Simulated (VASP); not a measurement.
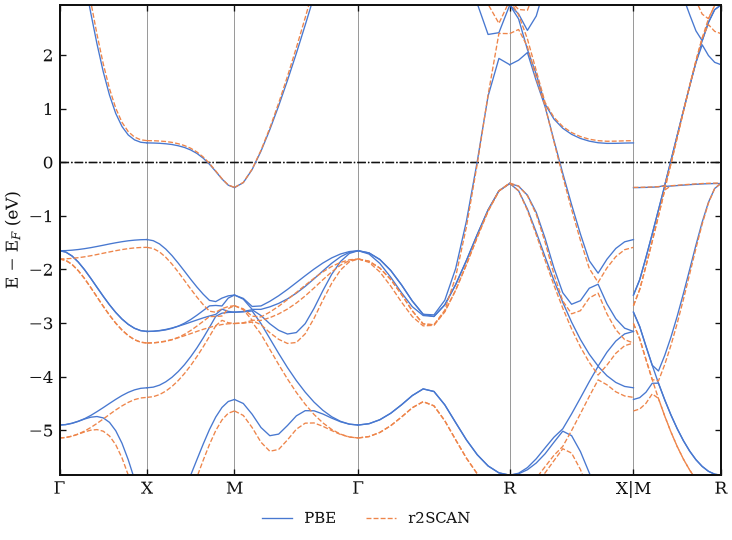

Band structures of CsCl-type RhAl, space group Pm-3m (No. 221), 2 atoms in the cell (cubic a = 2.977 Å), by two methods on the same cell. Each is counted from its own Fermi level.

Q: How do the methods compare?

A: Both give a metal. Levels within 1 eV of the Fermi level differ by 0.03 eV on average and by 0.11 eV at most (between M and R). Filled levels 1 to 5 eV under it lie 0.19 eV deeper on average in r2SCAN than in PBE.

Settings. PBE: VASP PAW PBE potentials, release 64 (Rh_pv, Al), no spin polarisation, no spin-orbit coupling, 9×9×9 k mesh, 520 eV cutoff, Fermi-Dirac smearing of 0.05 eV (VASP). r2SCAN: VASP PAW PBE potentials, release 64 (Rh_pv, Al), no spin polarisation, no spin-orbit coupling, 9×9×9 k mesh, 520 eV cutoff, Fermi-Dirac smearing of 0.05 eV (VASP).

The cell is at 5 GPa in PBE and 0 GPa in r2SCAN. The cell comes from a database of computed structures, and whether it is the stable form of this composition wasn't checked. r2SCAN: the PAW data sets were made with another functional.

Wall time of the runs with 2 atoms in the input: PBE band structure, 17 s; r2SCAN band structure, 67 s. They ran on one MPI rank of AMD EPYC 9R45 (Zen 5). Launch command: `mpirun -np 1 vasp_std > vasp.out`. Each time covers all that its run computed. The hosts were shared, so the times are rough.
